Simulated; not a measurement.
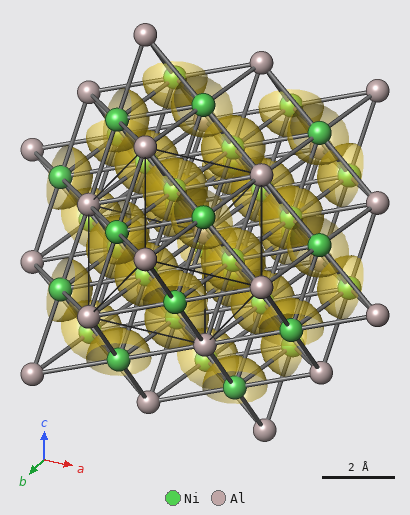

Figure 1: AlNi3. Isosurface of the valence charge density (pseudo) at 0.6 e/Å³ (yellow), seen at an oblique angle. Sticks mark near contacts.

Space group Pm-3m; a structure from a database of computed crystals, not necessarily the ambient phase; spin-polarised.

Method: Kohn-Sham DFT of a periodic cell, BLYP, built-in PAW.

The density is the valence pseudo-density of a PAW calculation; it isn't the true density close to the nuclei.

> What does this surface tell about the bonding?

At this value the density breaks into separate islands; it holds about 80 % of the electrons treated as valence (semicore included). It bridges none of the near contacts. It is pinched off along the sampled Ni–Ni (2.56 Å) and Al–Ni (2.56 Å) contacts. On the grid the lowest density along these lines, outside the cores, is 0.29 e/Å³ (Ni–Ni, 2.56 Å) and 0.23 e/Å³ (Al–Ni, 2.56 Å).

> Does the calculation give a band gap?

It has no gap at the Fermi level in this calculation.

Time and hardware: the BLYP cell relaxation behind this (4 atoms in its input) took 26 s on 2 threads of Intel Xeon 6975P-C (Granite Rapids), with a peak memory of 0.47 GiB. The host was shared with other jobs. The program was a development build.
